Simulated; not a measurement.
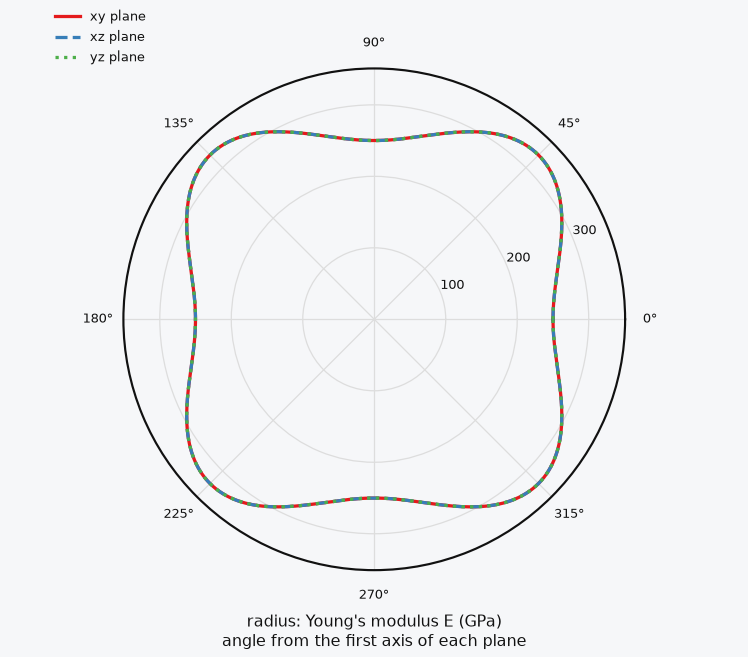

Plotted: Young's modulus as a function of direction in the xy, xz and yz planes.

Computed with an electronic-structure code: elastic stress-strain coefficients at zero temperature from small strains of the given cell, Voigt order xx yy zz yz xz xy, Cartesian axes of the cell vectors; plane waves with PAW datasets, Γ-centred k mesh. Level: LDA, no spin polarisation.

**For which of these solids was it computed?**
A. AlGaAs₂, R3m (No. 160), 22.2 Å³/atom, ions relaxed
B. ZnSe, F-43m (No. 216), 21.5 Å³/atom, ions relaxed
C. TiCo₂, Fd-3m (No. 227), 11.4 Å³/atom, ions clamped

C, TiCo₂: E along x, y, z: 250, 250, 250 GPa. The others give: AlGaAs₂, E along x, y, z: 114, 114, 134 GPa; ZnSe, E along x, y, z: 53.6, 53.6, 53.6 GPa.

For TiCo₂, limits of the calculation: metal sensitive to the k mesh; no spin polarisation, a magnetic state may lie lower.

For ZnSe, limits of the calculation: coarse k mesh.

Run times: of two of the runs behind this (LDA elastic-constant), the shorter took 7.3 s of wall time and the longer 2.7 min, on 2 to 4 threads of Intel Xeon 6975P-C (Granite Rapids) or Intel Xeon at 2.5 GHz (Skylake/Cascade Lake). Shared hosts; development build.
